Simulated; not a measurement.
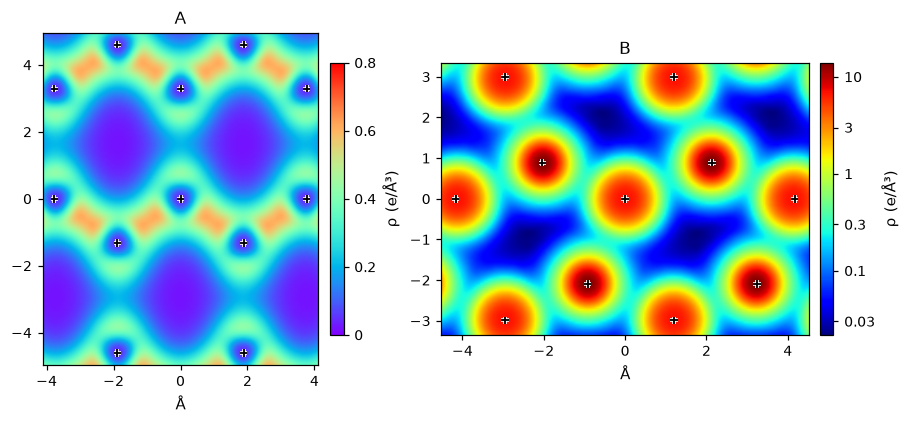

The valence charge density (pseudo) of 2 systems, each on a plane through atoms (crosses mark nuclei in the plane).

The calculation used an electronic-structure code, Kohn-Sham DFT of a periodic cell, LDA, built-in PAW.

System 1: Si, the (11̄0) plane of the conventional cell. Space group I4/mmm; a cell that goes back to a database of computed crystals (as listed there, or changed since), not necessarily the ambient phase; computed pressure about 4 GPa in this cell.

```
Si
1.0
     6.51512    0.00000    0.00000
     0.00000    6.51512    0.00000
     0.00000    0.00000    3.76628
Si
8
Direct
  0.17880 0.82120 0.00000
  0.67880 0.32120 0.50000
  0.82120 0.17880 0.00000
  0.32120 0.67880 0.50000
  0.32120 0.32120 0.50000
  0.82120 0.82120 0.00000
  0.17880 0.17880 0.00000
  0.67880 0.67880 0.50000
```

System 2: CaF₂, the (100) plane of the conventional cell. Space group Pmc2₁; a cell that goes back to a database of computed crystals (as listed there, or changed since), not necessarily the ambient phase; computed pressure about −8 GPa in this cell.

```cif
data_structure
_symmetry_space_group_name_H-M 'P 1'
_symmetry_Int_Tables_number 1
_cell_length_a 3.5325
_cell_length_b 4.1674
_cell_length_c 5.9778
_cell_angle_alpha 90.000
_cell_angle_beta 90.000
_cell_angle_gamma 90.000
_cell_volume 88.00
loop_
_atom_site_label
_atom_site_type_symbol
_atom_site_fract_x
_atom_site_fract_y
_atom_site_fract_z
_atom_site_occupancy
Ca1 Ca 0.00000 0.85503 0.20191 1
Ca2 Ca 0.00000 0.14497 0.70191 1
F1 F 0.50000 0.91036 0.48008 1
F2 F 0.00000 0.36682 0.35101 1
F3 F 0.00000 0.63318 0.85101 1
F4 F 0.50000 0.08964 0.98008 1
```

**Which map belongs to which system?**

Panel A is system 1, Si: the plane holds Si. Si–Si (2.30 Å): ρ is about 0.61 e/Å³ halfway. Panel B is system 2, CaF₂: the plane holds Ca and F. Ca–F (2.22 Å): ρ at the midpoint is about 0.33 e/Å³.

Wall time of the runs: LDA single point (4 atoms), 2.9 s; LDA band structure (6 atoms), 37 s. They ran on one thread of Intel Xeon at 2.3 GHz. Launch command: `dft run input.yaml --threads 1 --pin off --max-ram 3584MiB --backend cpu --events-out ev --progress --plain --runs-dir out`. The times give a sense of scale, and aren't a controlled comparison. The hosts were shared with other jobs. The program was a development build.
